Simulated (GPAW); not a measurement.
System: C, space group P6_3/mmc (No. 194), 8 atoms in the cell.

```
C
1.0
     2.52210    0.00000    0.00000
    -1.26105    2.18420    0.00000
     0.00000    0.00000    8.23710
C
8
Cartesian
  1.2611 0.7281 6.9501
  0.0000 1.4561 2.8315
  1.2611 0.7281 5.4056
  0.0000 1.4561 1.2870
  0.0000 0.0000 7.4649
  0.0000 0.0000 3.3463
  0.0000 0.0000 4.8908
  0.0000 0.0000 0.7722
```

Method: PBE, GPAW PAW data sets (gpaw-data 1.2.1), no spin polarisation, no spin-orbit coupling, 7×7×2 k mesh, 800 eV cutoff, Fermi-Dirac smearing of 0.05 eV (GPAW).

What will the band structure look like? The path is Γ–M–K–Γ–A–L–H–A|L–M|K–H.

An insulator. The gap along this path is 4.42 eV and indirect, from the valence-band top at Γ to the conduction-band bottom between Γ and M; the smallest direct gap is 5.19 eV, at Γ. At M the lowest conduction band lies only 0.04 eV higher. Two bands meet at the valence-band top at Γ: it is doubly degenerate (spin aside). The top valence band spans 5.1 eV and the lowest conduction band 2.6 eV. The direct gaps are 5.19 eV at Γ, 10.31 eV at K and 6.66 eV at A.

The k mesh is coarse. LDA, GGA and most meta-GGA functionals understate gaps. This is a hexagonal form of diamond, not graphite.

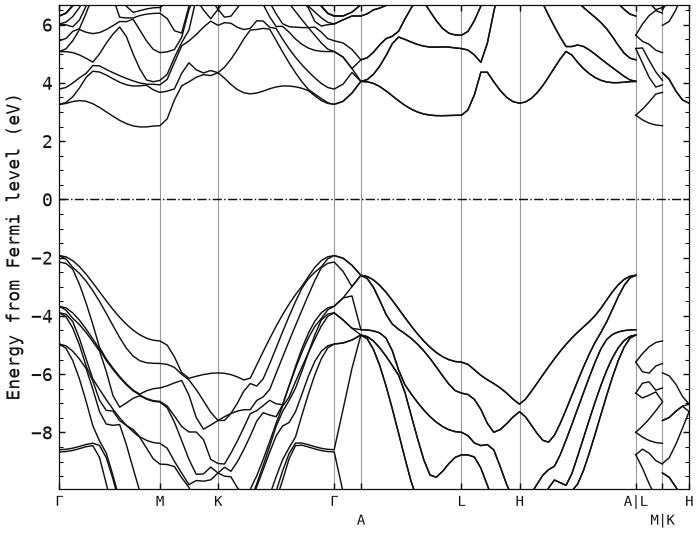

Band structure. Energies are counted from the Fermi level.

Time and hardware: the PBE band structure behind this (8 atoms in its input) took 1.9 min of wall time on one thread of Intel Xeon Platinum 8488C (Sapphire Rapids). The host was shared with other jobs.
